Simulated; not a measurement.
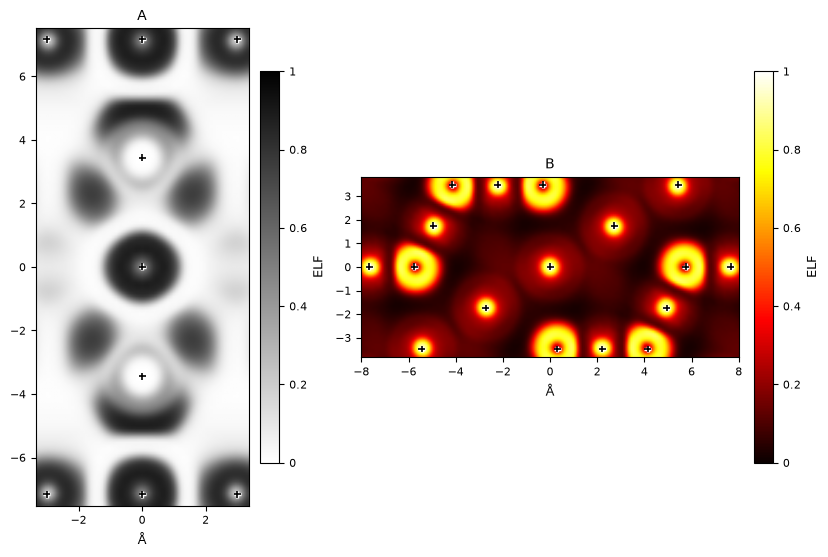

The electron localisation function of 2 systems, each on a plane through atoms (crosses mark nuclei in the plane).

Level of theory: DFT, r2SCAN, PAW, plane waves, scalar-relativistic.

System 1: Cu$_{4}$O$_{3}$, the (111) plane of the cell of the magnetic structure. Space group I4₁/amd; not relaxed (largest force 0.7 eV/Å); computed pressure about −3 GPa in this cell; the program warned that a starting moment wasn't kept; spin-polarised.

```
Cu O
1.0
     0.00000   -5.83700   -9.93200
    -5.83700    0.00000    0.00000
     0.00000    5.83700    0.00000
Cu O
16 12
Cartesian
  0.0000 0.0000 -4.9660
  -2.9185 2.9185 0.0000
  -1.4592 -4.3777 -7.4490
  -4.3777 -1.4592 -2.4830
  0.0000 -2.9185 -4.9660
  -2.9185 0.0000 0.0000
  -4.3777 -4.3777 -7.4490
  -1.4592 -1.4592 -2.4830
  -2.9185 -2.9185 -4.9660
  0.0000 0.0000 0.0000
  -4.3777 -1.4592 -7.4490
  -1.4592 1.4592 -2.4830
  -2.9185 0.0000 -4.9660
  0.0000 2.9185 0.0000
  -1.4592 -1.4592 -7.4490
  -4.3777 1.4592 -2.4830
  -2.9185 -1.4593 -8.7670
  0.0000 1.4593 -3.8010
  -2.9185 1.4592 -6.2840
  0.0000 4.3777 -1.3180
  0.0000 -1.4592 -6.1310
  -2.9185 1.4592 -1.1650
  0.0000 -4.3777 -8.6140
  -2.9185 -1.4592 -3.6480
  -2.9185 -1.4592 -6.2075
  0.0000 1.4592 -1.2415
  0.0000 -1.4592 -8.6905
  -2.9185 1.4592 -3.7245
```

System 2: K$_{2}$Sn$_{2}$O$_{3}$, the (010) plane of the conventional cell. Space group R-3m; not relaxed (largest force 0.4 eV/Å).

```cif
data_structure
_symmetry_space_group_name_H-M 'P 1'
_symmetry_Int_Tables_number 1
_cell_length_a 6.0010
_cell_length_b 6.0010
_cell_length_c 14.3270
_cell_angle_alpha 90.000
_cell_angle_beta 90.000
_cell_angle_gamma 120.000
_cell_volume 446.82
loop_
_atom_site_label
_atom_site_type_symbol
_atom_site_fract_x
_atom_site_fract_y
_atom_site_fract_z
_atom_site_occupancy
O1 O 0.83333 0.66667 0.16667 1
O2 O 0.50000 0.00000 0.50000 1
O3 O 0.16667 0.33333 0.83333 1
O4 O 0.33333 0.16667 0.16667 1
O5 O 0.00000 0.50000 0.50000 1
O6 O 0.66667 0.83333 0.83333 1
O7 O 0.83333 0.16667 0.16667 1
O8 O 0.50000 0.50000 0.50000 1
O9 O 0.16667 0.83333 0.83333 1
Sn1 Sn 0.00000 0.00000 0.24013 1
Sn2 Sn 0.66667 0.33333 0.57346 1
Sn3 Sn 0.33333 0.66667 0.90680 1
Sn4 Sn 0.66667 0.33333 0.09320 1
Sn5 Sn 0.33333 0.66667 0.42654 1
Sn6 Sn 0.00000 0.00000 0.75987 1
K1 K 0.00000 0.00000 0.00000 1
K2 K 0.66667 0.33333 0.33333 1
K3 K 0.33333 0.66667 0.66667 1
K4 K 0.33333 0.66667 0.16667 1
K5 K 0.00000 0.00000 0.50000 1
K6 K 0.66667 0.33333 0.83333 1
```

**Which map belongs to which system?**

Panel A is system 2, K$_{2}$Sn$_{2}$O$_{3}$: the plane holds O, Sn and K. K–O (3.00 Å): the ELF is about 0 at the midpoint; a closed-shell, largely ionic contact. Panel B is system 1, Cu$_{4}$O$_{3}$: the plane holds Cu and O. Cu–O (1.92 Å): the ELF peaks at about 0.85 in the valence shell of O, 0.6 Å from its nucleus, and is about 0.25 at the midpoint (no localised pair shows between them).

Of two timed runs behind this (inputs of 7 to 14 atoms), the shorter took 3.9 s of wall time and the longer 27 s, on 2 to 4 threads of Intel Xeon 6975P-C (Granite Rapids) or Intel Xeon Platinum 8559C (Emerald Rapids). Launch command of the longer: `dft run input.yaml --threads 4 --pin off --max-ram 9216MiB --backend cpu --events-out ev --progress --plain --runs-dir out`. The hosts were shared, so the times are rough. The program was a development build.
